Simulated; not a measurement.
The structure in question:

```cif
data_structure
_symmetry_space_group_name_H-M 'P 1'
_symmetry_Int_Tables_number 1
_cell_length_a 4.4508
_cell_length_b 4.4508
_cell_length_c 4.4508
_cell_angle_alpha 90.000
_cell_angle_beta 90.000
_cell_angle_gamma 90.000
_cell_volume 88.17
loop_
_atom_site_label
_atom_site_type_symbol
_atom_site_fract_x
_atom_site_fract_y
_atom_site_fract_z
_atom_site_occupancy
Nb1 Nb 0.00000 0.00000 0.00000 1
C1 C 0.50000 0.00000 0.00000 1
Nb2 Nb 0.00000 0.50000 0.50000 1
C2 C 0.50000 0.50000 0.50000 1
Nb3 Nb 0.50000 0.00000 0.50000 1
C3 C 0.00000 0.00000 0.50000 1
Nb4 Nb 0.50000 0.50000 0.00000 1
C4 C 0.00000 0.50000 0.00000 1
```

Question: What does this file describe?

Answer: The structure is one of NbC. The structure has Fm-3m (No. 225) symmetry and a face-centred cubic lattice. In terms of structure types, this is rock salt (NaCl type). Counting shared atoms by their share gives 4 Nb, 4 C, or 8 atoms. Each Nb atom is coordinated by six C in an octahedral arrangement at 2.23 Å. Each C atom is coordinated by six Nb in an octahedral arrangement at 2.23 Å. Not all metal-metal contacts are counted. The bonds build a three-dimensional framework.

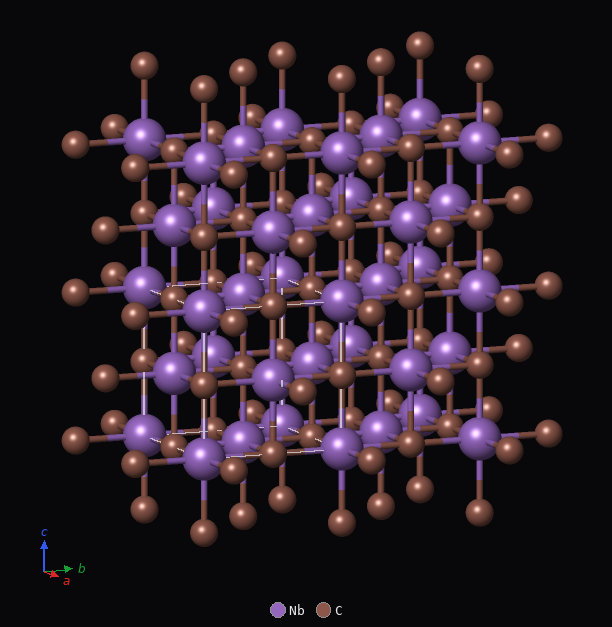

An orthographic ball-and-stick view of the structure, slightly off an axis. One conventional unit cell is drawn solid; the view covers 1×2×2 cells. Some atoms of the next cells are drawn as well.

Starting structure: a structure as deposited in the Crystallography Open Database. A relaxation with the program, DFT PBEsol, scalar-relativistic, plane waves, PAW gave the geometry drawn.

Run time: the PBEsol cell relaxation behind this (2 atoms in its input) took 12 s of wall time on one thread of Arm Neoverse V2, with a peak memory of 0.34 GiB. Launch command: `dft run input.yaml --threads 1 --pin off --max-ram 4096MiB --backend cpu --events-out ev --progress --plain --runs-dir out`. The host was shared, so the time is rough. The program was a development build.
